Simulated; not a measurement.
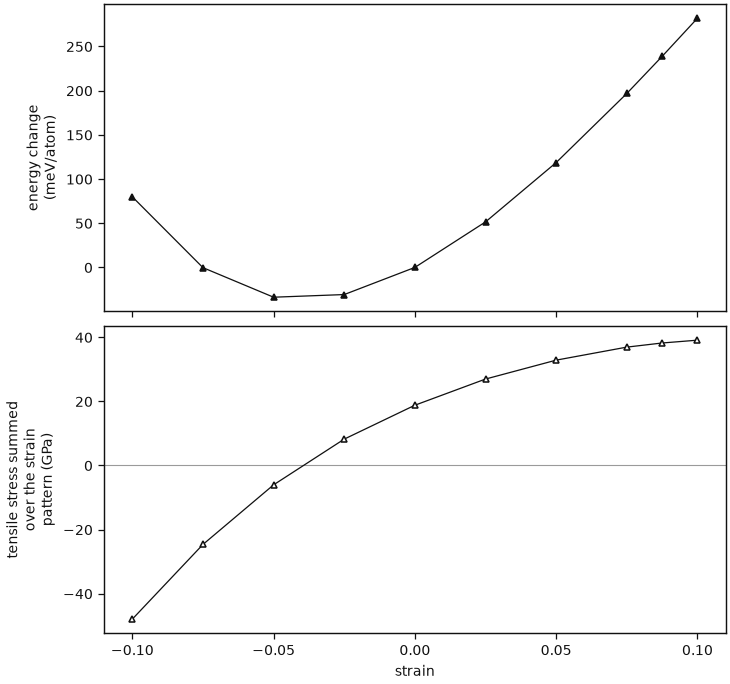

How it was computed, with an electronic-structure code: homogeneous strain of a crystal along one Voigt pattern with engineering shear, fractional coordinates fixed, by plane-wave density functional theory with PAW datasets, free energies less that of the undisturbed cell; scalar-relativistic. Level: LDA, no spin polarisation.

wave cutoff 420 eV; k mesh 18×18×12; occupations Methfessel–Paxton; smearing width 0.02 eV; k shift (0, 0, 0) (mesh steps); start as given; strain pattern (1, 0, 0, 0, 0, 0) (xx yy zz yz xz xy with engineering shear).

Structure:
```xyz
2
Lattice="2.7310 0.0000 0.0000 -1.3655 2.3651 0.0000 0.0000 0.0000 4.4285" Properties=species:S:1:pos:R:3 pbc="T T T"
Rh    1.3655    0.7884    3.3214
Rh    0.0000    1.5767    1.1071
```

**Figure.** Energy change and tensile stress summed over the strain pattern against strain for Rh, space group P6_3/mmc (No. 194).

The energy falls towards negative values, so the start isn't a stationary minimum along this path. The energy change is 80 meV/atom at strain −0.1000 and 282 meV/atom at 0.1000; the lowest computed point is at strain −0.0500 (−34 meV/atom). The tensile stress summed over the strain pattern rises from −48.0 GPa at strain −0.1000 to 39.1 GPa at 0.1000, and changes sign near −0.039. The slope of stress against strain at the start, which at zero pressure is the clamped-ion constant C11, is 375 GPa.

Keep in mind: narrow smearing for a metal; reference crystal is not relaxed.

Cost: 10 of the runs behind this (LDA single point; inputs of 2 atoms) took 12 to 51 s of wall time each (median 35 s), on one thread of AMD EPYC (Zen 3). Launch command: `dft run input.yaml --threads 1 --pin off --max-ram 2560MiB --backend cpu --events-out ev --progress --plain --runs-dir out`. The hosts were shared, so the times are rough. The program was a development build.
